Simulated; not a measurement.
Consider ScAl.

Input file:

```
crystal:
  lattice:
    - [3.3760183987, 0.0, 0.0]
    - [0.0, 3.3760183987, 0.0]
    - [0.0, 0.0, 3.3760183987]
  atoms:
    - { symbol: Sc, position: [0.5, 0.5, 0.5] }
    - { symbol: Al, position: [0.0, 0.0, 0.0] }
basis:
  ecutwfc: 420
kpoints:
  mp_grid: { grid: [12, 12, 12] }
hamiltonian:
  xc: pbesol
scf:
  occupations: { method: gaussian, width: 0.1 }
output:
  forces: true
  stress: true
  eigenvalues: true
  write_density: true
  write_potential: true
  elf: true
  volumetric_format: npy
relax:
  adjacent_minimum: "off"
  f_tol: 0.008
  max_steps: 50
  cell: { stress_tol: 0.08, p_target: -3.0 }
```

Launched as:

```sh
dft run input.yaml --threads 1 --pin off --max-ram 2560MiB --backend cpu --events-out ev --progress --plain --runs-dir out
```

Below, planes, directions and counts refer to the conventional cell (a = 3.39 Å, b = 3.39 Å, c = 3.39 Å, α = 90.00°, β = 90.00°, γ = 90.00°).

The fields are those of the run's last geometry, not of the input's.

Space group Pm-3m; a cell that goes back to a database of computed crystals (as listed there, or changed since), not necessarily the ambient phase; computed pressure about −3 GPa in this cell.

Computed with DFT PBEsol, scalar-relativistic, plane waves, PAW.

### What can the converged valence pseudo-density and electron localisation function tell about the bonding?

Sc–Al (2.94 Å): the density is about 0.16 e/Å³ at the midpoint; the ELF peaks at about 0.60 in the valence shell of Al, 1.1 Å from its nucleus, and is about 0.30 at the midpoint.

### Does the calculation give a band gap?

It is gapless in this calculation (a metal or semimetal).

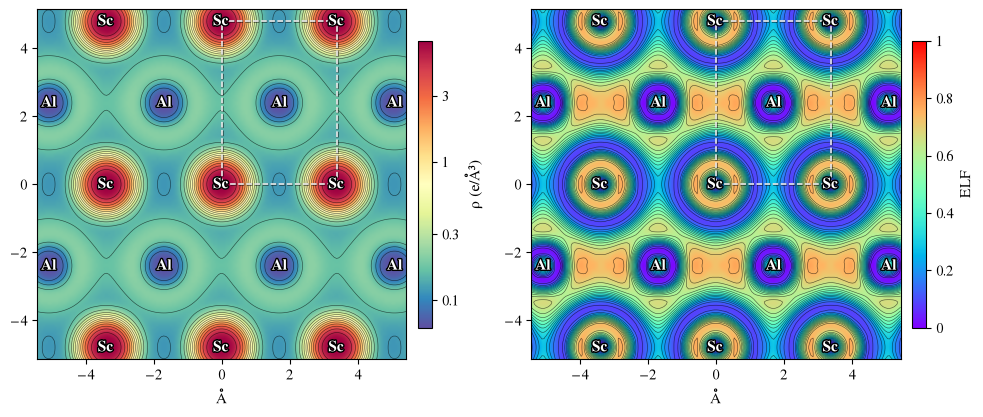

Computed valence pseudo-density and electron localisation function on the (011) plane of the conventional cell, in this order. 

The density is the valence pseudo-density of a PAW calculation; it isn't the true density close to the nuclei.

Time and hardware: the run behind this (2 atoms in its input) needed 5.6 s on one thread of Intel Xeon 6975P-C (Granite Rapids), with a peak memory of 0.41 GiB. The host was shared, and the program was a development build.
